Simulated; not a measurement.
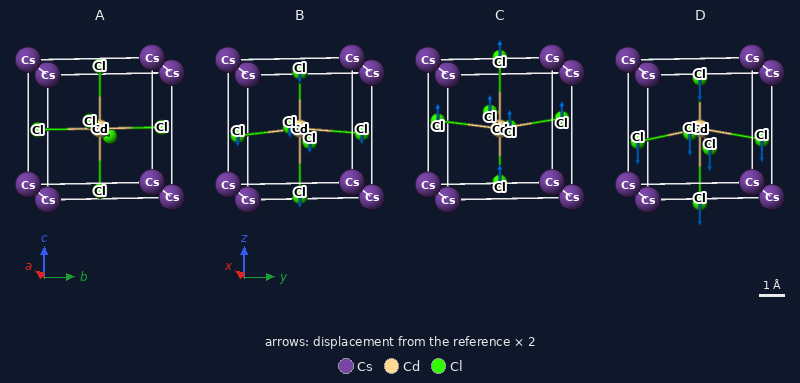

Energy scan for a crystal of CsCdCl$_{3}$ (Pm-3m), in which the whole Cl sublattice is shifted rigidly, along Cartesian [0 0 1], all else fixed. The picture is a ball-and-stick view of the cell of the calculation, seen along the a axis, with a slight tilt. Blue arrows: displacements from the reference.

Method: DFT r2SCAN, scalar-relativistic, plane waves, PAW. (plane-wave cutoff 500 eV; k-point mesh 6 × 6 × 6; occupations gaussian; smearing width 0.05 eV; no spin polarisation). Energies (free energies at the smearing named) are counted from the cell as listed in its source, which wasn't relaxed.

**Rank the frames from lowest to highest energy.**

Lowest first: A (the displacement 0.00 Å, 0 meV/cell), B (the displacement −0.25 Å, 175 meV/cell), C (the displacement 0.375 Å, 471 meV/cell), D (the displacement −0.50 Å, 1041 meV/cell). Over the whole scan: the lowest computed point lies at the displacement 0.00 Å (0 meV/cell). The end points stand at 1041 meV/cell (−0.50 Å) and 1041 meV/cell (0.50 Å). A fit over the points gives a curvature at zero of about 5 eV/Å² per cell. The well is symmetric. At the highest point the shortest interatomic distance is 2.10 Å, against 2.60 Å in the reference. The distortion takes the space group from Pm-3m to P4mm.

Time and hardware: 9 of the runs behind this (r2SCAN single point; inputs of 5 atoms) needed 16 to 47 s of wall time each (median 35 s), on one thread of Arm Neoverse V1. Launch command: `dft run input.yaml --threads 1 --pin off --max-ram 2560MiB --backend cpu --events-out ev --progress --plain --runs-dir out`. The hosts were shared, and the program was a development build.
